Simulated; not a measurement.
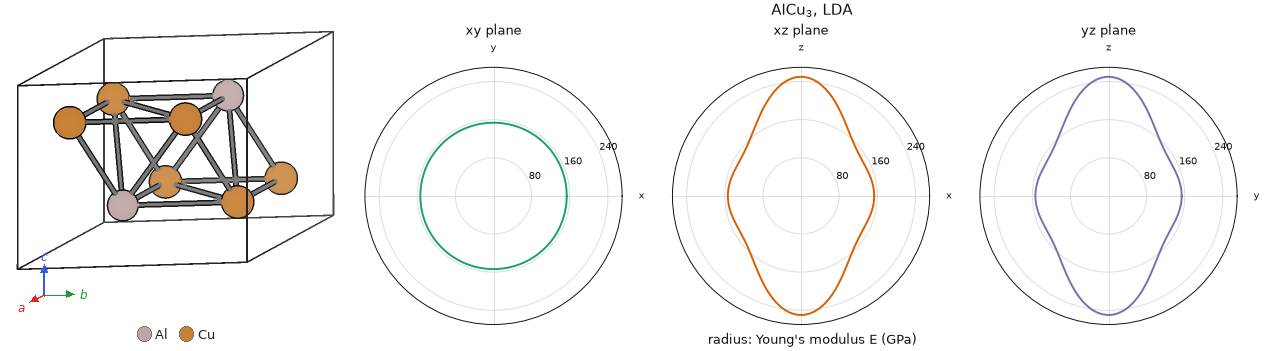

Method: elastic stress-strain coefficients at zero temperature from small strains of the given cell, Voigt order xx yy zz yz xz xy, Cartesian axes of the cell vectors; plane waves with PAW datasets, Γ-centred k mesh. Level: LDA, no spin polarisation.

```json
{"setting": "wave cutoff", "value": "420 eV"}
{"setting": "k mesh", "value": "12×12×8"}
{"setting": "occupations", "value": "Fermi–Dirac"}
{"setting": "smearing width", "value": "0.15 eV"}
{"setting": "ions", "value": "relaxed"}
{"setting": "strain amplitude", "value": "0.005"}
```

Structure:
```yaml
crystal:
  lattice:
    - [5.08346, 0.00000, 0.00000]
    - [-2.54173, 4.40240, 0.00000]
    - [0.00000, 0.00000, 4.12767]
  atoms:
    - { symbol: Al, position: [0.66667, 0.33333, 0.25000] }
    - { symbol: Al, position: [0.33333, 0.66667, 0.75000] }
    - { symbol: Cu, position: [0.33033, 0.16516, 0.75000] }
    - { symbol: Cu, position: [0.83484, 0.16516, 0.75000] }
    - { symbol: Cu, position: [0.83484, 0.66967, 0.75000] }
    - { symbol: Cu, position: [0.66967, 0.83484, 0.25000] }
    - { symbol: Cu, position: [0.16516, 0.83484, 0.25000] }
    - { symbol: Cu, position: [0.16516, 0.33033, 0.25000] }
```

**Figure.** Young's modulus as a function of direction in the xy, xz and yz planes for AlCu₃, space group P6_3/mmc (No. 194). The cell is drawn beside the plot.

Over all directions E runs from 148 to 250 GPa, a ratio of 1.69. E is 154 GPa along x, 154 GPa along y and 250 GPa along z, and 150 GPa along the body diagonal x + y + z. The Hill averages are K = 167 GPa and G = 61 GPa, Poisson's ratio 0.34; K/G = 2.73, above Pugh's empirical 1.75, a sign of ductile behaviour in a metal.

Limits of the calculation: metal sensitive to the k mesh.

Input file:
```
crystal:
  lattice:
    - [5.0834554825, 0.0, 0.0]
    - [-2.5417277412, 4.4024015868, 0.0]
    - [0.0, 0.0, 4.1276726818]
  atoms:
    - { symbol: Al, position: [0.6666666667, 0.3333333333, 0.25] }
    - { symbol: Al, position: [0.3333333333, 0.6666666667, 0.75] }
    - { symbol: Cu, position: [0.330328146, 0.165164073, 0.75] }
    - { symbol: Cu, position: [0.834835927, 0.165164073, 0.75] }
    - { symbol: Cu, position: [0.834835927, 0.669671854, 0.75] }
    - { symbol: Cu, position: [0.669671854, 0.834835927, 0.25] }
    - { symbol: Cu, position: [0.165164073, 0.834835927, 0.25] }
    - { symbol: Cu, position: [0.165164073, 0.330328146, 0.25] }
basis:
  ecutwfc: 420
kpoints:
  mp_grid: { grid: [12, 12, 8] }
hamiltonian:
  xc: lda
scf:
  occupations: { method: fermi_dirac, width: 0.15 }
output:
  forces: true
  stress: true
  eigenvalues: true
elastic:
  mode: relaxed_ion
  amplitude: 0.005
  stencil: two_point
```

Command:
```bash
dft run input.yaml --threads 2 --pin off --max-ram 6144MiB --backend cpu --events-out ev --progress --plain --runs-dir out
```

The LDA elastic-constant run behind this (8 atoms in its input) took 23 min on 2 threads of Intel Xeon Platinum 8259CL (Skylake/Cascade Lake), with a peak memory of 1.8 GiB. The host was shared with other jobs. The program was a development build.
